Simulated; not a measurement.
Consider Ca₄Si₄H.

Input

```
crystal:
  lattice:
    - [2.2352274472, -5.484438117, 0.0]
    - [2.2352274472, 5.484438117, 0.0]
    - [0.0, 0.0, 7.7831763162]
  atoms:
    - { symbol: Ca, position: [0.6479292776, 0.3520707224, 0.125] }
    - { symbol: Ca, position: [0.6332516453, 0.3667483547, 0.625] }
    - { symbol: Ca, position: [0.3530084199, 0.6469915801, 0.3617880673] }
    - { symbol: Ca, position: [0.3530084199, 0.6469915801, 0.8882119327] }
    - { symbol: Si, position: [0.941546826, 0.058453174, 0.125] }
    - { symbol: Si, position: [0.9213378458, 0.0786621542, 0.625] }
    - { symbol: Si, position: [0.0637362488, 0.9362637512, 0.3826020858] }
    - { symbol: Si, position: [0.0637362488, 0.9362637512, 0.8673979142] }
    - { symbol: H, position: [0.2307784012, 0.7692215988, 0.125] }
basis:
  ecutwfc: 420
kpoints:
  mp_grid: { grid: [8, 8, 4] }
hamiltonian:
  xc: pbe
scf:
  occupations: { method: gaussian, width: 0.1 }
output:
  forces: true
  stress: true
  eigenvalues: true
  write_density: true
  write_potential: true
  elf: true
  volumetric_format: npy
relax:
  adjacent_minimum: "off"
  f_tol: 0.025
  max_steps: 70
  cell: { stress_tol: 0.12 }
```

Launched as:

```sh
dft run input.yaml --threads 2 --pin off --max-ram 5120MiB --backend cpu --events-out ev --progress --plain --runs-dir out
```

Below, planes, directions and counts refer to the conventional cell (a = 7.78 Å, b = 4.46 Å, c = 11.00 Å, α = 90.00°, β = 90.00°, γ = 90.00°).

The fields are those of the relaxed geometry.

Space group Amm2; computed without spin polarisation.

These are results of DFT PBE, scalar-relativistic, plane waves, PAW, not measurements.

### What can the converged valence pseudo-density and electron localisation function tell about the bonding?

Ca–Si (3.17 Å): ρ is about 0.14 e/Å³ halfway, with its minimum of 0.12 e/Å³ about 1.4 Å from Ca; the ELF peaks at about 0.90 in the valence shell of Si, 1.0 Å from its nucleus, and drops to about 0.05 between the two atoms.

### Metal or insulator at this level of theory?

It has no gap at the Fermi level in this calculation.

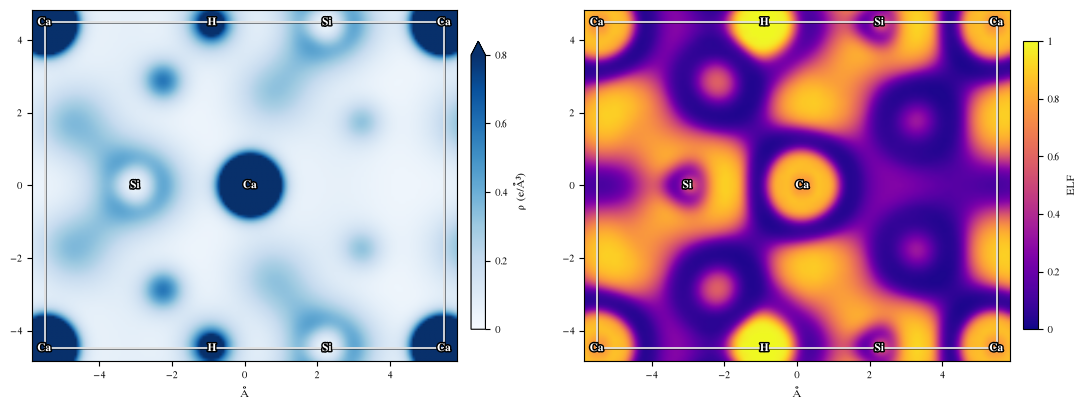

Computed valence pseudo-density and electron localisation function on the (11̄0) plane of the conventional cell, in this order. Atoms just off the plane (Ca, 0.9 Å away and Si, 0.9 Å away) can leave unmarked features too.

Core electrons are frozen (PAW), and the valence fields are smoothed inside the atomic spheres.

Run time: the PBE cell relaxation behind this (9 atoms in its input) took 77 s of wall time on 2 threads of Intel Xeon Platinum 8375C (Ice Lake), with a peak memory of 0.7 GiB. The host was shared, so the time is rough. The program was a development build.
